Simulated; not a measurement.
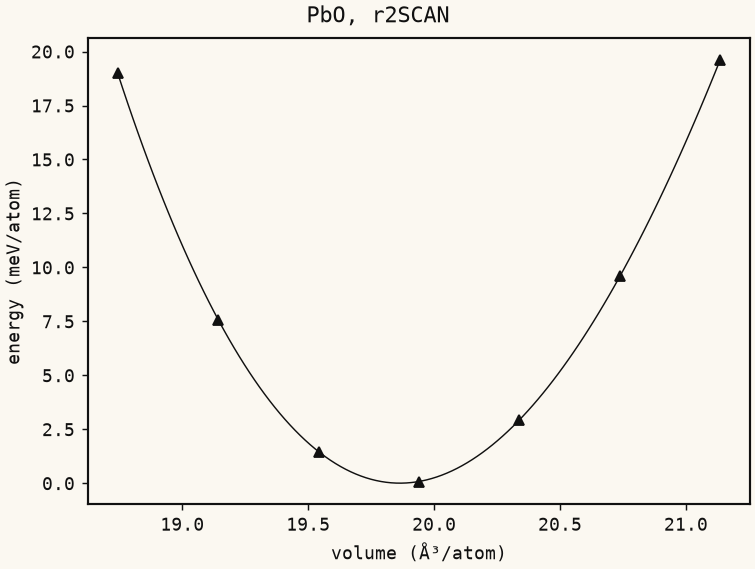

The figure shows the energy against volume for PbO, space group P4/nmm (No. 129).

The given structure:
```
Pb O
1.0
     3.99000    0.00000    0.00000
     0.00000    3.99000    0.00000
     0.00000    0.00000    5.01000
Pb O
2 2
Direct
  0.50000 0.00000 0.76000
  0.00000 0.50000 0.24000
  0.50000 0.50000 0.00000
  0.00000 0.00000 0.00000
```

Calculation: all-electron LAPW DFT, no spin polarisation; energies at scaled volumes of the given cell, shape and fractions fixed, counted from the fit's minimum, third-order Birch-Murnaghan fit. Level: r2SCAN.

k mesh 7×7×6; occupations Fermi–Dirac; smearing width 0.05 eV; potentials all electron LAPW, scalar relativistic; program settings basis error eV/atom 0.002.

This calculation gives: equilibrium volume 19.86 Å³/atom and bulk modulus 86.5 GPa.

Now Pb is replaced by Sn on all its sites, which gives SnO in the same structure. What happens?

The equilibrium volume falls from 19.86 to 17.69 Å³/atom (−11 %) and the bulk modulus rises from 86.5 to 98.2 GPa (+14 %).

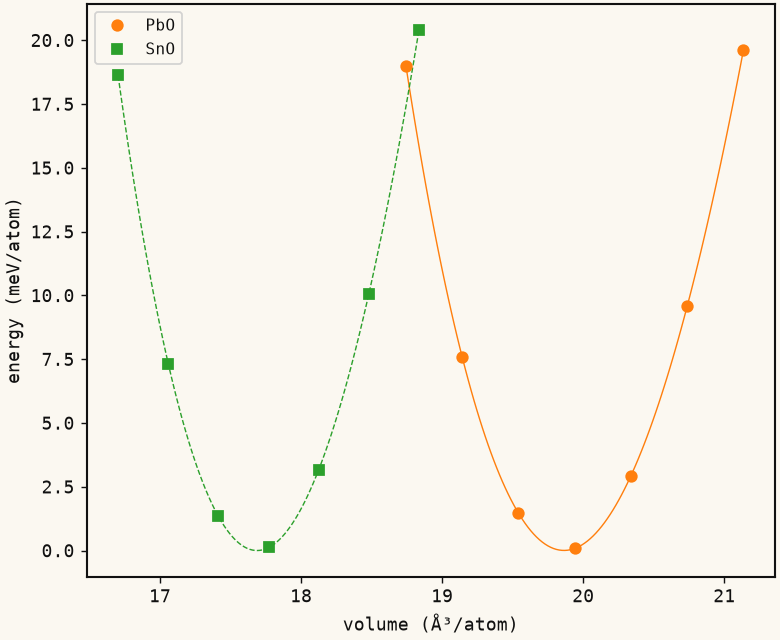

The two results together.

For PbO, limits of the calculation: spin-orbit coupling left out, heavy elements; the atomic fractions, and in a volume scan the shape, are frozen while scaling, which makes layered, chain and framework solids too stiff.

For SnO, limits of the calculation: the atomic fractions, and in a volume scan the shape, are frozen while scaling, which makes layered, chain and framework solids too stiff.

V0 and the bulk modulus come from third-order Birch–Murnaghan fits.

Timing: of two timed runs behind this (r2SCAN equation of state; inputs of 4 atoms), the shorter took 2.4 min of wall time and the longer 7.4 min, on 2 threads of AMD EPYC 7R43 (Zen 3) or Arm Neoverse V2. The hosts were shared, so the times are rough. The program was a development build.
